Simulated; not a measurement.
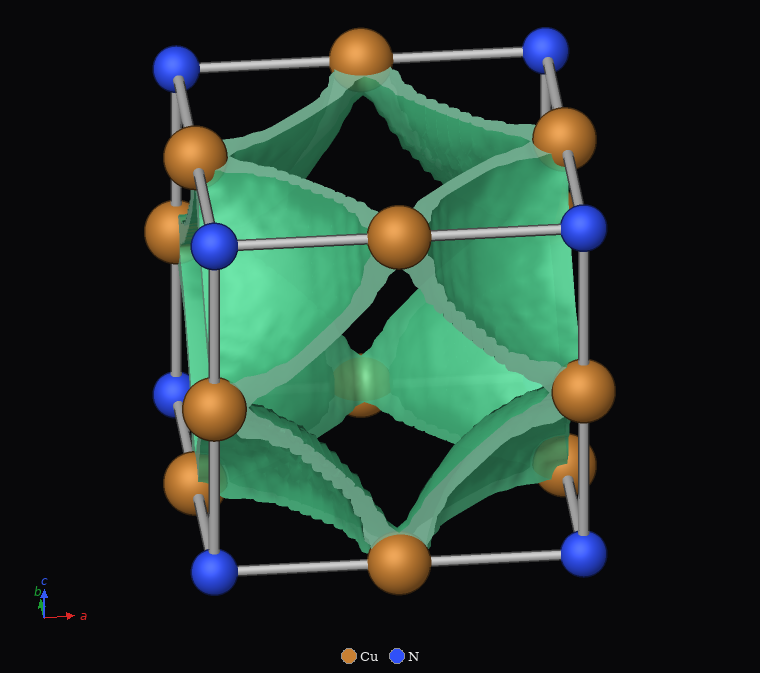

Bond-valence mismatch map for Cu+ in Cu3N in space group Pm-3m: the green surface encloses the points where |V − 1| < 0.15 v.u. (1×1×1 cells, view from a free direction). Pale faces close the region where the drawn box cuts it.

At each point the valence sum V of a Cu+ ion is computed from the anions within 5 Å (s = exp((R0 − d)/b), R0 fitted to published crystal structures with b = 0.37 Å; R0: Cu+–N 1.620 Å). The other Cu+ ions are ignored. This is an empirical screen for pathways, not an energy calculation.

Source of the atomic positions: coordinates from a relaxation with the program, DFT, HSE06, plane waves, PAW.

Space group Pm-3m (No. 221). a = 3.823 Å, b = 3.823 Å, c = 3.823 Å, α = 90.00°, β = 90.00°, γ = 90.00°
| atom | site | symmetry | x | y | z |
| --- | --- | --- | --- | --- | --- |
| Cu | 3d | 4/mm.m | 0.5000 | 0.0000 | 0.0000 |
| N | 1a | m-3m | 0.0000 | 0.0000 | 0.0000 |

**What pathways for Cu+ does the map suggest at this level (counting the regions that come within 0.6 Å of a Cu site)?**

The regions form a three-dimensional network.

**At which mismatch do paths open?**

From a mismatch of about 0.10 v.u. the regions form a three-dimensional network. These are grid estimates, good to about 0.1 v.u.

**What is the valence sum at the Cu sites themselves?**

0.92 v.u., against the formal 1.

The HSE06 relaxation behind this (4 atoms in its input) took 73 s (wall time) on 2 threads (processor not recorded). Command: `dft run input.yaml --threads 2 --pin off --max-ram 2211MiB --backend cpu --events-out ev --progress --plain --runs-dir out`. The program was a development build.
